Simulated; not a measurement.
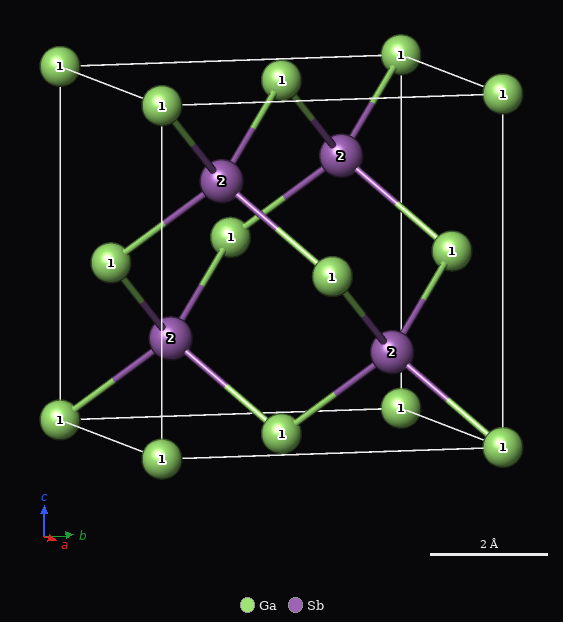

**Figure 1.** The structure as given in the input (ball-and-stick view of the cell 4 times as large as that of the calculation, set on its symmetry axes, seen slightly off an axis; atoms are numbered from 1 in the order of the input). Near neighbours in the crystal (not all of them lie inside the picture): Ga has 4 Sb at 2.65 Å; Sb has 4 Ga at 2.65 Å.

# Geometry relaxation of GaSb (part 1 of 2)

- system: GaSb (F-43m, 2 atoms in the cell)
- method: DFT PBEsol, scalar-relativistic, plane waves, PAW, no spin polarisation

The structure derives from an entry of the Crystallography Open Database. It belongs to a series of runs on one base structure; here: relaxed at 4 GPa. Figures and captions count atoms from 1; the log counts them from 0 in places.

## The program's output
```
Engine: dft, aarch64-unknown-linux-gnu
Pseudopotentials: kind: paw
Pseudopotential: Ga, paw, valence charge 13, recommended cutoff 420 eV (normal), Ga.paw
Pseudopotential: Sb, paw, valence charge 15, recommended cutoff 420 eV (normal), Sb.paw
Functional definition: PBEsol
  exchange = pbesol_x
  correlation = pbesol_c
Crystal: 2 atoms, lattice volume = 57.096 Å³
Basis set: ecut = 420 eV, 1139 PW (Γ), exchange–correlation on 60×60×60 points (8 copies of the dense FFT grid, shifted against one another)
Bands: 18, of which v1, the nominal top of the filled ones, is band 14 counted from 1 (13 counted from 0)
Symmetry: 24 space group operations
Space group: F-43m (ITA 216), of the structure as read, at distance tolerance 3.9e-5 Å
k-points: 72 of 1728 (time reversal used)
Non-local potential: Ga, projectors of the file, l = 0: 2, l = 1: 2, l = 2: 3, l = 3: 1
Non-local potential: Sb, projectors of the file, l = 0: 2, l = 1: 2, l = 2: 2, l = 3: 2
PAW form: soft (Blöchl's): semilocal exchange-correlation on the pseudo side does not see the compensation charge
PAW frozen core: Ga, regenerated for the run's functional, and the local potential with it (the file was generated under x = pbe(κ = 0.804, μ = 0.2195149727645171), c = pbe(β = 0.06672455060314922))
PAW frozen core: Sb, regenerated for the run's functional, and the local potential with it (the file was generated under x = pbe(κ = 0.804, μ = 0.2195149727645171), c = pbe(β = 0.06672455060314922))
PAW one-centre angular grid: Ga, 590 points (default); XC on 64 Gauss nodes
PAW one-centre angular grid: Sb, 590 points (default); XC on 64 Gauss nodes
Initial density: superposition of atomic densities (neutral atoms: chi_scale 0, normalization atom), corrected by the library's trained network
Initial wavefunctions: pseudopotential atomic-orbital guess
Functional: x = pbesol(κ = 0.804, μ = 0.12345679012345678), c = pbesol(β = 0.046)
SCF iter   1: F=—  HF=-10151.539376 eV  |F-HF|=—  |Δ(HF+E_count)|=         —  Δρ=2.70e-3  dr2=5.58e-3  ethr=1.77e-3  ⟨swp⟩=5.1  Hψ=6289  notcnv=0
preconditioner: auto → none  [insulator: Δε(μ)=0.343 eV  Ē_g=14.515 eV  σ=0.150 eV  W_gap=0.52  n_scr=14 (ndim 8)  ℏωp=20.8 eV  f_vac=0.091  D(μ)=0.07/eV (n_scr^D=0)  ε∞_Penn≈3.1]
SCF iter   2: F=—  HF=-10151.536341 eV  |F-HF|=—  |Δ(HF+E_count)|=   3.04e-3  Δρ=1.20e-3  dr2=6.35e-4  ethr=1.99e-5  ⟨swp⟩=2.1  Hψ=2455  notcnv=0
SCF iter   3: F=—  HF=-10151.536512 eV  |F-HF|=—  |Δ(HF+E_count)|=   1.71e-4  Δρ=3.22e-4  dr2=5.44e-5  ethr=2.27e-6  ⟨swp⟩=2.5  Hψ=2343  notcnv=0
SCF iter   4: F=—  HF=-10151.536512 eV  |F-HF|=—  |Δ(HF+E_count)|=   9.31e-8  Δρ=1.83e-4  dr2=1.26e-5  ethr=1.94e-7  ⟨swp⟩=2.0  Hψ=1948  notcnv=0
SCF iter   5: F=—  HF=-10151.536511 eV  |F-HF|=—  |Δ(HF+E_count)|=   5.62e-7  Δρ=8.12e-5  dr2=2.44e-6  ethr=4.48e-8  ⟨swp⟩=2.2  Hψ=2063  notcnv=0
SCF iter   6: F=—  HF=-10151.536512 eV  |F-HF|=—  |Δ(HF+E_count)|=   5.75e-7  Δρ=2.16e-5  dr2=1.68e-7  ethr=8.70e-9  ⟨swp⟩=2.0  Hψ=1949  notcnv=0
SCF iter   7: F=-10151.536512 eV  HF=-10151.536512 eV  |F-HF|=2.53e-10  |Δ(HF+E_count)|=   5.58e-8  Δρ=1.84e-6  dr2=2.50e-9  ethr=3.57e-10  ⟨swp⟩=5.5  Hψ=5382  notcnv=0
SCF 1 converged in 7 iterations: F = -10151.536512 eV  dr2 = 2.50e-9
  greatest PAW one-centre occupation: 0.996 electrons in one spin orbital (limit 2), on the Sb atom at site 1 (counted from 0), in its partial waves of l = 2
relax step   1: F+E_penalty+E_count = -10151.53651185 eV  Δ(F+E_penalty+E_count) = +0.000e0 eV  max|allowed force component| = 1.573e-16 eV/Å  Δτ_max = 0.0000 Å  P = -0.000 GPa  Ω = 57.096 Å³  (7 SCF iters, dr2 threshold 1.00e-7 eV, accepted)
Crystal: 2 atoms, lattice volume = 51.453 Å³
Basis set: ecut = 420 eV, 965 PW (Γ), exchange–correlation on 60×60×60 points (8 copies of the dense FFT grid, shifted against one another)
Initial density: handed on by an earlier stage of this run
Initial wavefunctions: those handed on with the density
iter 1 solved again at ethr=2.86e-5 eV; its pass at ethr=3.10e-3 eV (dr2=8.01e-3 eV) is discarded
SCF iter   1: F=—  HF=-10151.429650 eV  |F-HF|=—  |Δ(HF+E_count)|=         —  Δρ=3.72e-3  dr2=8.14e-3  ethr=2.86e-5  ⟨swp⟩=2.3  Hψ=8108  notcnv=0
preconditioner: auto → none  [insulator: Δε(μ)=0.586 eV  Ē_g=15.019 eV  σ=0.150 eV  W_gap=0.74  n_scr=14 (ndim 8)  ℏωp=22.0 eV  f_vac=0.032  D(μ)=0.05/eV (n_scr^D=0)  ε∞_Penn≈3.1]
SCF iter   2: F=—  HF=-10151.428878 eV  |F-HF|=—  |Δ(HF+E_count)|=   7.72e-4  Δρ=1.69e-3  dr2=1.43e-3  ethr=2.86e-5  ⟨swp⟩=1.0  Hψ=1296  notcnv=0
SCF iter   3: F=—  HF=-10151.429050 eV  |F-HF|=—  |Δ(HF+E_count)|=   1.72e-4  Δρ=3.28e-4  dr2=5.48e-5  ethr=5.10e-6  ⟨swp⟩=2.0  Hψ=1584  notcnv=0
SCF iter   4: F=—  HF=-10151.429031 eV  |F-HF|=—  |Δ(HF+E_count)|=   1.91e-5  Δρ=1.28e-4  dr2=6.37e-6  ethr=1.96e-7  ⟨swp⟩=2.9  Hψ=2614  notcnv=0
SCF iter   5: F=—  HF=-10151.429032 eV  |F-HF|=—  |Δ(HF+E_count)|=   9.32e-7  Δρ=3.54e-5  dr2=4.06e-7  ethr=2.28e-8  ⟨swp⟩=2.0  Hψ=1953  notcnv=0
SCF iter   6: F=-10151.429032 eV  HF=-10151.429032 eV  |F-HF|=9.40e-10  |Δ(HF+E_count)|=   1.99e-7  Δρ=5.00e-6  dr2=1.62e-8  ethr=7.14e-10  ⟨swp⟩=6.1  Hψ=6247  notcnv=0
SCF 2 converged in 6 iterations: F = -10151.429032 eV  dr2 = 1.62e-8
relax step   2: F+E_penalty+E_count = -10151.42903183 eV  Δ(F+E_penalty+E_count) = +1.075e-1 eV  max|allowed force component| = 3.701e-17 eV/Å  Δτ_max = 0.0000 Å  P = +6.828 GPa  Ω = 51.453 Å³  energy of the carried Pulay correction = +1.230e-3 eV  (6 SCF iters, dr2 threshold 2.00e-7 eV, accepted)
Crystal: 2 atoms, lattice volume = 53.649 Å³
Basis set: ecut = 420 eV, 1067 PW (Γ), exchange–correlation on 60×60×60 points (8 copies of the dense FFT grid, shifted against one another)
iter 1 solved again at ethr=5.13e-6 eV; its pass at ethr=3.10e-3 eV (dr2=1.44e-3 eV) is discarded
SCF iter   1: F=—  HF=-10151.499847 eV  |F-HF|=—  |Δ(HF+E_count)|=         —  Δρ=1.55e-3  dr2=1.46e-3  ethr=5.13e-6  ⟨swp⟩=2.2  Hψ=8369  notcnv=0
preconditioner: auto → none  [insulator: Δε(μ)=0.454 eV  Ē_g=14.804 eV  σ=0.150 eV  W_gap=0.64  n_scr=14 (ndim 8)  ℏωp=21.5 eV  f_vac=0.070  D(μ)=0.05/eV (n_scr^D=0)  ε∞_Penn≈3.1]
SCF iter   2: F=—  HF=-10151.499788 eV  |F-HF|=—  |Δ(HF+E_count)|=   5.93e-5  Δρ=7.05e-4  dr2=2.73e-4  ethr=5.13e-6  ⟨swp⟩=1.0  Hψ=1296  notcnv=0
SCF iter   3: F=—  HF=-10151.499838 eV  |F-HF|=—  |Δ(HF+E_count)|=   4.99e-5  Δρ=1.24e-4  dr2=8.14e-6  ethr=9.75e-7  ⟨swp⟩=2.0  Hψ=1584  notcnv=0
SCF iter   4: F=—  HF=-10151.499836 eV  |F-HF|=—  |Δ(HF+E_count)|=   1.80e-6  Δρ=5.33e-5  dr2=1.19e-6  ethr=2.91e-8  ⟨swp⟩=2.4  Hψ=2305  notcnv=0
SCF iter   5: F=-10151.499836 eV  HF=-10151.499836 eV  |F-HF|=9.20e-9  |Δ(HF+E_count)|=   2.24e-7  Δρ=1.50e-5  dr2=8.13e-8  ethr=7.14e-10  ⟨swp⟩=6.6  Hψ=6451  notcnv=0
SCF 3 converged in 5 iterations: F = -10151.499836 eV  dr2 = 8.13e-8
relax step   3: F+E_penalty+E_count = -10151.49983648 eV  Δ(F+E_penalty+E_count) = -7.080e-2 eV  max|allowed force component| = 3.701e-17 eV/Å  Δτ_max = 0.0000 Å  P = +3.694 GPa  Ω = 53.649 Å³  energy of the carried Pulay correction = +7.363e-4 eV  (5 SCF iters, dr2 threshold 2.00e-7 eV, accepted)
Crystal: 2 atoms, lattice volume = 53.426 Å³
Basis set: ecut = 420 eV, 1037 PW (Γ), exchange–correlation on 60×60×60 points (8 copies of the dense FFT grid, shifted against one another)
iter 1 solved again at ethr=6.19e-8 eV; its pass at ethr=3.10e-3 eV (dr2=1.73e-5 eV) is discarded
SCF iter   1: F=—  HF=-10151.494551 eV  |F-HF|=—  |Δ(HF+E_count)|=         —  Δρ=1.49e-4  dr2=1.32e-5  ethr=6.19e-8  ⟨swp⟩=3.5  Hψ=8018  notcnv=0
preconditioner: auto → none  [insulator: Δε(μ)=0.480 eV  Ē_g=14.828 eV  σ=0.150 eV  W_gap=0.66  n_scr=14 (ndim 8)  ℏωp=21.6 eV  f_vac=0.051  D(μ)=0.05/eV (n_scr^D=0)  ε∞_Penn≈3.1]
SCF iter   2: F=—  HF=-10151.494549 eV  |F-HF|=—  |Δ(HF+E_count)|=   2.10e-6  Δρ=6.50e-5  dr2=2.27e-6  ethr=4.70e-8  ⟨swp⟩=1.0  Hψ=1296  notcnv=0
SCF iter   3: F=-10151.494549 eV  HF=-10151.494549 eV  |F-HF|=3.90e-8  |Δ(HF+E_count)|=   2.05e-7  Δρ=9.74e-6  dr2=5.75e-8  ethr=7.14e-10  ⟨swp⟩=4.3  Hψ=5878  notcnv=0
SCF 4 converged in 3 iterations: F = -10151.494549 eV  dr2 = 5.75e-8
relax step   4: F+E_penalty+E_count = -10151.49454884 eV  Δ(F+E_penalty+E_count) = +5.288e-3 eV  max|allowed force component| = 6.476e-17 eV/Å  Δτ_max = 0.0000 Å  P = +3.981 GPa  Ω = 53.426 Å³  energy of the carried Pulay correction = +7.855e-4 eV  (3 SCF iters, dr2 threshold 2.00e-7 eV, accepted)
Initial wavefunctions: pseudopotential atomic-orbital guess (no wavefunctions were taken with the density)
iter 1 solved again at ethr=6.05e-7 eV; its pass at ethr=3.10e-3 eV (dr2=1.69e-4 eV) is discarded
SCF iter   1: F=—  HF=-10151.493709 eV  |F-HF|=—  |Δ(HF+E_count)|=         —  Δρ=6.94e-5  dr2=5.93e-7  ethr=6.05e-7  ⟨swp⟩=2.9  Hψ=9501  notcnv=0
preconditioner: auto → none  [insulator: Δε(μ)=0.480 eV  Ē_g=14.828 eV  σ=0.150 eV  W_gap=0.66  n_scr=14 (ndim 8)  ℏωp=21.6 eV  f_vac=0.055  D(μ)=0.05/eV (n_scr^D=0)  ε∞_Penn≈3.1]
SCF iter   2: F=—  HF=-10151.493708 eV  |F-HF|=—  |Δ(HF+E_count)|=   1.07e-6  Δρ=5.23e-5  dr2=5.61e-7  ethr=2.12e-9  ⟨swp⟩=2.1  Hψ=2095  notcnv=0
SCF iter   3: F=—  HF=-10151.493708 eV  |F-HF|=—  |Δ(HF+E_count)|=   1.57e-7  Δρ=1.11e-5  dr2=6.04e-8  ethr=2.00e-9  ⟨swp⟩=2.0  Hψ=1946  notcnv=0
SCF iter   4: F=—  HF=-10151.493708 eV  |F-HF|=—  |Δ(HF+E_count)|=   5.86e-8  Δρ=2.07e-6  dr2=1.18e-9  ethr=2.16e-10  ⟨swp⟩=2.0  Hψ=1947  notcnv=0
SCF iter   5: F=—  HF=-10151.493708 eV  |F-HF|=—  |Δ(HF+E_count)|=  2.64e-10  Δρ=6.43e-7  dr2=8.94e-11  ethr=4.23e-12  ⟨swp⟩=2.0  Hψ=2305  notcnv=0
SCF iter   6: F=-10151.493708 eV  HF=-10151.493708 eV  |F-HF|=5.46e-12  |Δ(HF+E_count)|=  4.55e-11  Δρ=8.68e-8  dr2=2.00e-12  ethr=1.00e-12  ⟨swp⟩=5.1  Hψ=6218  notcnv=0
SCF 5 converged in 6 iterations: F = -10151.493708 eV  dr2 = 2.00e-12
relax step   5: F+E_penalty+E_count = -10151.49370785 eV  Δ(F+E_penalty+E_count) = +8.410e-4 eV  max|allowed force component| = 6.476e-17 eV/Å  Δτ_max = 0.0000 Å  P = +3.984 GPa  Ω = 53.426 Å³  stress off target by 1.62e-2 GPa  SCF on the basis re-selected at this cell (its energy is not comparable with the rows above)  (6 SCF iters)
```

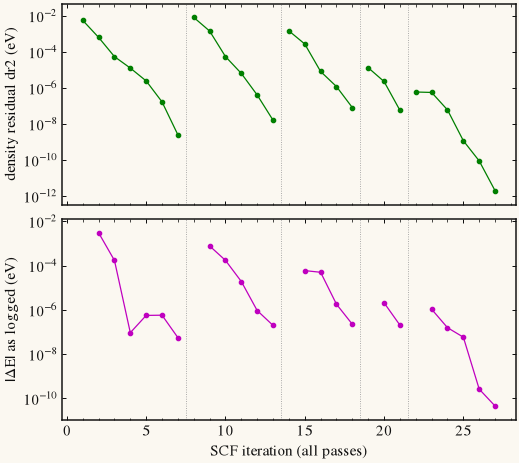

**Figure 2.** Convergence of the self-consistent field: density residual dr2 and size of the energy change against the SCF iteration. The dotted lines part the SCF passes of the relaxation: geometry steps, rejected trials and re-solves on a re-selected basis. The 5 passes take 3 to 7 iterations each, 27 in all.

Run time: the PBEsol cell relaxation behind this (2 atoms in its input) took 42 s of wall time on one thread of Arm Neoverse V1, with a peak memory of 0.39 GiB. Launch command: `dft run input.yaml --threads 1 --pin off --max-ram 3072MiB --backend cpu --events-out ev --progress --plain --runs-dir out`. The host was shared with other jobs. The program was a development build.
